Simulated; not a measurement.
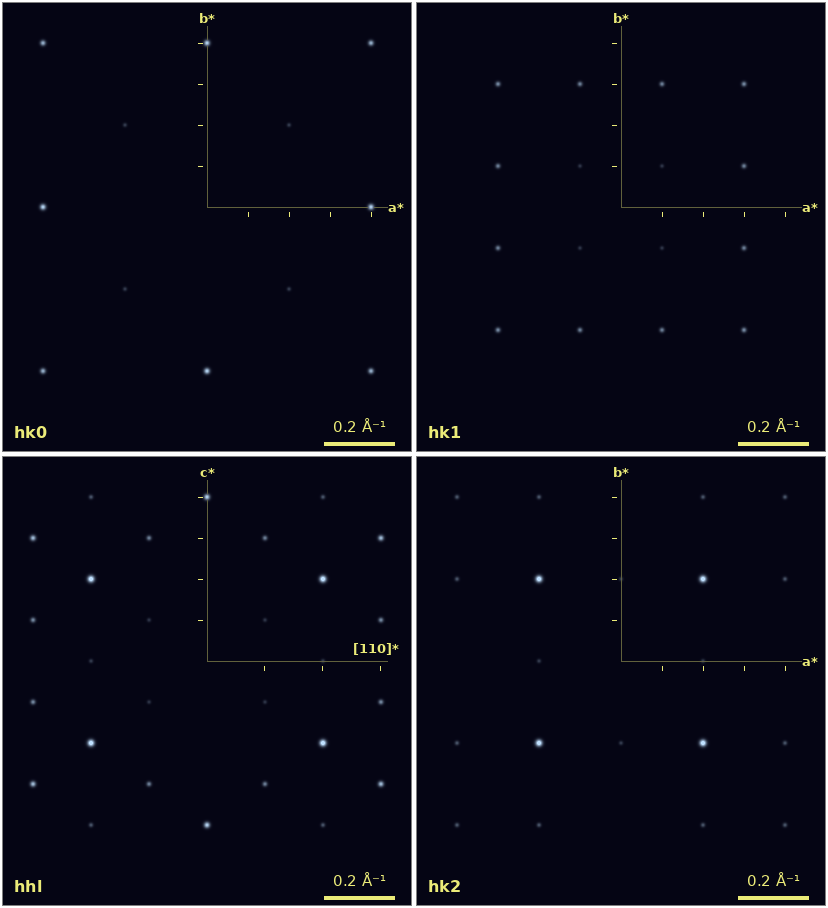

Simulated precession-type sections (neutrons; kinematic intensities, B = 0.5 Å²). The ticks mark integer indices of the conventional cell.

The compound is LiTi2O4. Structure: the geometry relaxed (final pressure about -5.3 GPa) with the program, DFT, PAW plane waves, r2scan.

Question: What cell do the layers give?

Answer: a* = 0.118, b* = 0.118, c* = 0.118 Å⁻¹; the cell is cubic with a = 8.50 Å.

Question: List the systematic absences.

Answer: Reflections are present only under these conditions. hkl: h + k = 2n, h + l = 2n; hk0: h = 2n, h + k = 4n; hhl: h + l = 2n; h00: h = 4n. The lattice is face-centred (F).

Question: Which space groups fit?

Answer: The intensities have Laue symmetry m-3m (the hk0 layer shows 4mm, hk1 shows 4mm). With these conditions only Fd-3m (No. 227) fits.

Timing: the run behind this (14 atoms in its input) took 2 min of wall time on 2 threads of Arm Neoverse V1. The host was shared, so the time is rough. The program was a development build.
